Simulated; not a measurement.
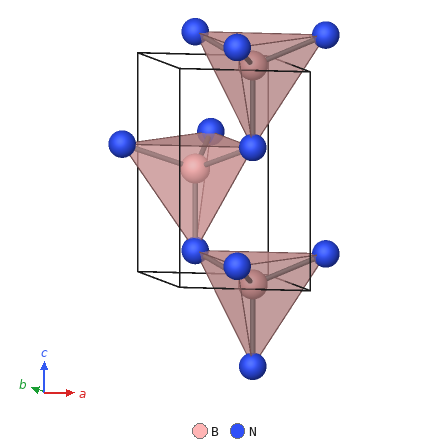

System: BN, space group P6_3mc (No. 186). The picture shows the conventional cell.

Starting cell:
```
CELL_PARAMETERS angstrom
2.52605 0.00000 0.00000
-1.26302 2.18762 0.00000
0.00000 0.00000 4.17912
ATOMIC_POSITIONS crystal
B 0.66667 0.33333 0.99966
B 0.33333 0.66667 0.49966
N 0.66667 0.33333 0.62534
N 0.33333 0.66667 0.12534
```

Method: optical phonons of an insulator on the approach to the zone centre along x, y and z with the field of polar modes, imaginary frequencies are negative; plane waves with PAW datasets. Level: PBEsol, no spin polarisation.

- wave cutoff: 420 eV
- k mesh: 12×12×6
- occupations: fixed
- pressure: 7 GPa

Describe the result: the polar optical modes, transverse and longitudinal, for each direction of approach to the zone centre.

Along x the polar lines lie at 1050.5, 1082.0, 1296.7 cm⁻¹; along y the polar lines lie at 1050.5, 1082.0, 1296.7 cm⁻¹; along z the polar lines lie at 1082.0, 1285.1 cm⁻¹ (lines above 2 % of the strongest).

```csv
at,frequency (cm⁻¹),degeneracy,dipole strength ((D/Å)²/amu)
x,470.1,2,0
x,987.3,2,0
x,991.2,1,0
x,1050.5,1,28.1
x,1082.0,1,25.3
x,1129.9,1,0
x,1296.7,1,25.3
y,470.1,2,0
y,987.3,2,0
y,991.2,1,0
y,1050.5,1,28.1
y,1082.0,1,25.3
y,1129.9,1,0
y,1296.7,1,25.3
z,470.1,2,0
z,987.3,2,0
z,991.2,1,0
z,1082.0,2,50.6
z,1129.9,1,0
z,1285.1,1,28.1
```

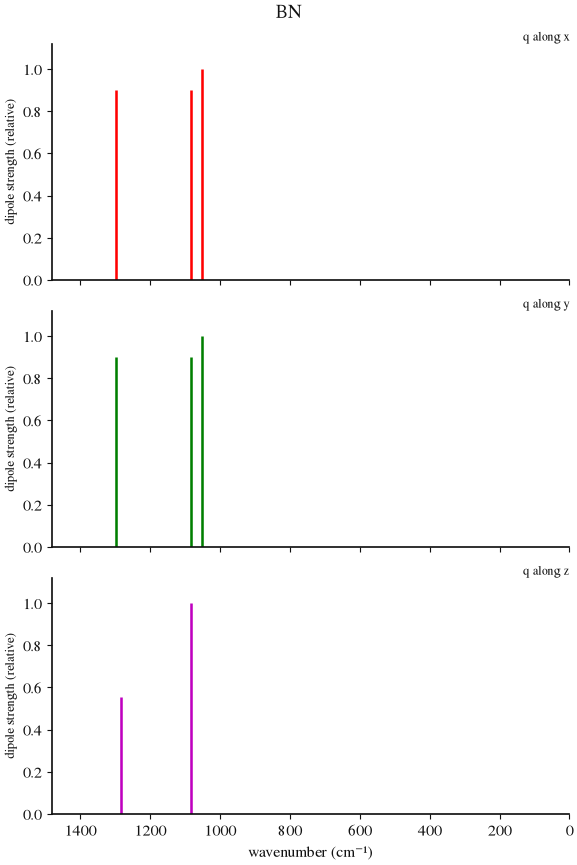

Each panel is scaled to its strongest line.

Timing: a run of the PBEsol phonon calculation behind this took 73 s (wall time) on one thread of Arm Neoverse V2, with a peak memory of 0.59 GiB. The command was `dft run input.yaml --threads 1 --pin off --max-ram 3072MiB --backend cpu --events-out ev --progress --plain --runs-dir out`. The host was shared with other jobs. The program was a development build.
